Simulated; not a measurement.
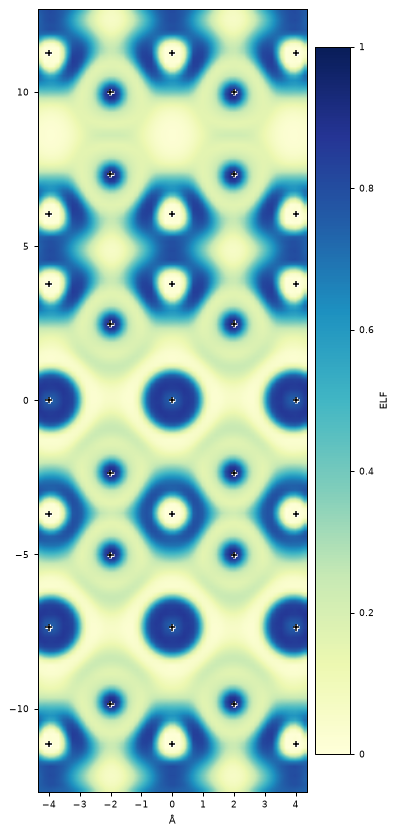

The electron localisation function on a plane through atoms (crosses mark nuclei in the plane).

Theory: DFT PBE, scalar-relativistic, plane waves, PAW.

Candidates:
A. Ca₂Cu₆P₅, a = 4.02 Å, b = 4.02 Å, c = 24.69 Å, α = 90.00°, β = 90.00°, γ = 90.00°. Space group I4/mmm; a cell that goes back to a database of computed crystals (as listed there, or changed since), not necessarily the ambient phase; computed without spin polarisation.
B. Al₂SiO₅, a = 7.88 Å, b = 7.98 Å, c = 5.61 Å, α = 90.00°, β = 90.00°, γ = 90.00°. Space group Pnnm.

### Which candidate gave the map?

Candidate A: Ca₂Cu₆P₅ on the (100) plane of the conventional cell, which holds Ca, Cu and P. P–P (2.27 Å): the ELF peaks at about 0.80 between the atoms. Cu–P (2.39 Å): the ELF peaks at about 0.85 in the valence shell of P, 0.8 Å from its nucleus, and is about 0.45 at the midpoint.

Of two timed runs behind this (PBE cell relaxation; inputs of 13 to 32 atoms), the shorter took 28 s of wall time and the longer 7.7 min, on 4 to 8 threads of Arm Neoverse V2 or Intel Xeon 6975P-C (Granite Rapids). The hosts were shared with other jobs. The program was a development build.
